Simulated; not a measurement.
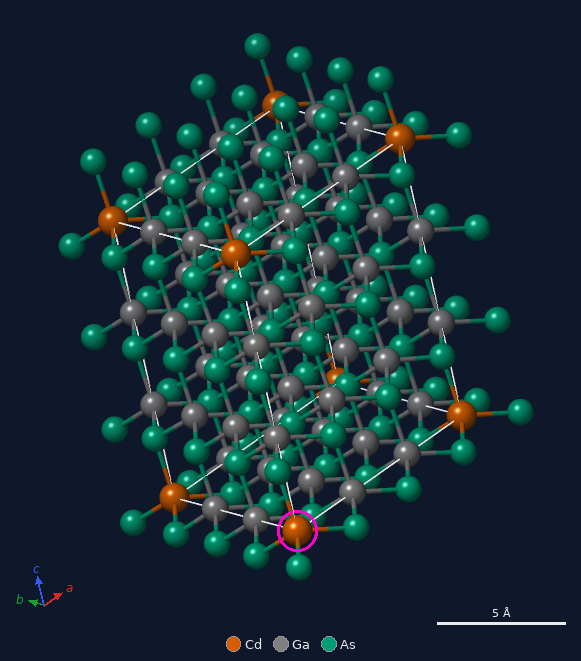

A ball-and-stick rendering, viewed slightly off an axis. The simulation cell is outlined; an atom on or near a face, edge or corner is repeated at each equivalent position. Bonded atoms from the next cells complete the picture.

The composition is CdGa$_{26}$As$_{27}$.

> What does the coordination shell of Ga look like?

Each Ga has four As in a tetrahedral arrangement at about 2.4 Å.

> What is the environment of the ringed atom?

It is the only cadmium atom in the cell, bonded to four As in a tetrahedral arrangement at about 2.5 Å.

> Is the bonded network molecular, chain-like, layered or three-dimensional?

The bonds build a three-dimensional framework.

The cell started as a structure listed in the Materials Project, repeated into a supercell with a point defect put in. The atoms were relaxed in a fixed cell with the program, DFT LDA, scalar-relativistic, plane waves, PAW.

Timing: the LDA relaxation behind this (54 atoms in its input) needed 24 min on 8 threads of Intel Xeon at 2.5 GHz (Skylake/Cascade Lake), with a peak memory of 15 GiB. The host was shared with other jobs. The program was a development build.
